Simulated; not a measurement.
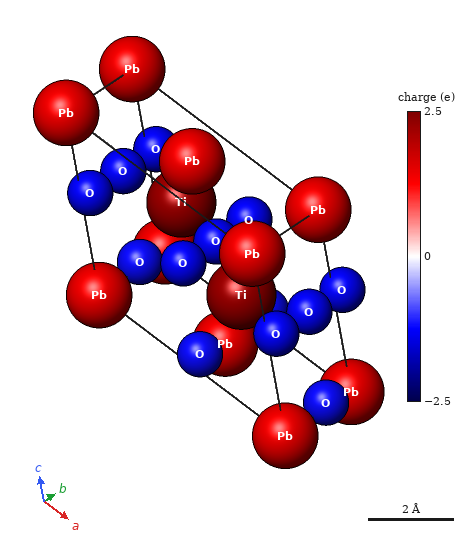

Spheres-only drawing of the structure, looking slightly off an axis. The cell (the run's own, in a reduced setting) is drawn as a box. The atoms of this TiPbO₃ cell are coloured by their Bader charge.

Theory: DFT, PAW plane waves, PBE. Numerical settings: a kinetic-energy cutoff of 420 eV, k-points about 0.23 Å⁻¹ apart, Fermi-Dirac smearing of 0.018 eV, no spin polarisation.

**Which way does the charge move?**

Most positive: Ti; most negative: O. Charges: about Ti +2.2 e; Pb +1.4 e; O -1.2 e.

Shown is a measured structure from the Crystallography Open Database, scaled to 99.8 % of the listed volume, as it stood before any relaxation. A calculation with the program used it as input.

Cost: the run behind this (10 atoms in its input) took 1.9 min on one thread (processor not recorded). The program was a development build.
